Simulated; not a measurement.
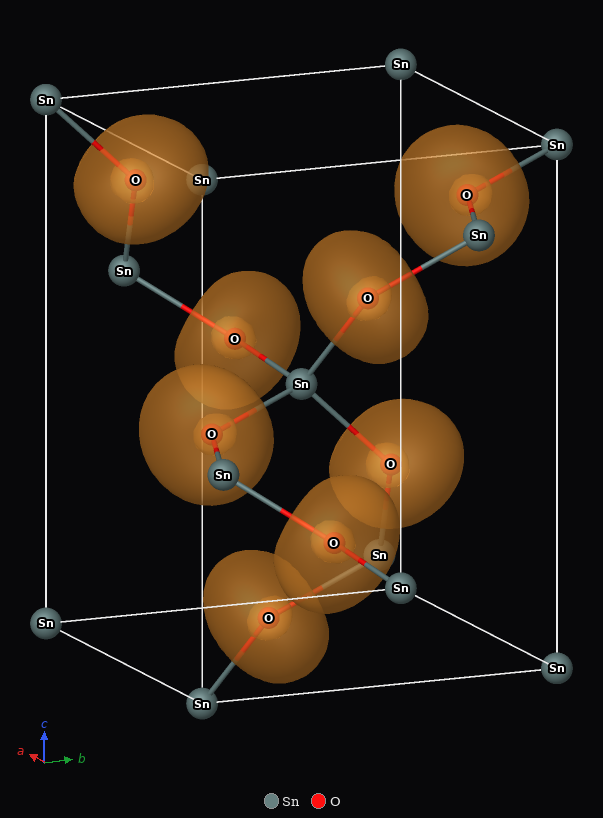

*SnO2. Isosurface of the electron localisation function at 0.65 (orange), seen at an oblique angle. Core shells and regions of very low density are left out. Sticks mark near contacts.*

Space group I-42d.

Theory: DFT r2SCAN, scalar-relativistic, plane waves, PAW.

### Identify the bonds, lone pairs and shells in this picture.

At this value the surface marks out eight regions wrapped around O (the valence shell of each), counted in one cell of 12 atoms. Any copies at cell faces, edges or corners count once. Profiles from the grid: Sn–O (1.94 Å): the ELF peaks at about 0.80 in the valence shell of O, 0.6 Å from its nucleus, and is about 0.25 at the midpoint: no shared electron pair shows on this line.

Run time: the r2SCAN cell relaxation behind this (6 atoms in its input) took 2.3 min of wall time on one thread of virtual AMD Turin (Zen 5), with a peak memory of 0.82 GiB. The host was shared, and the program was a development build.
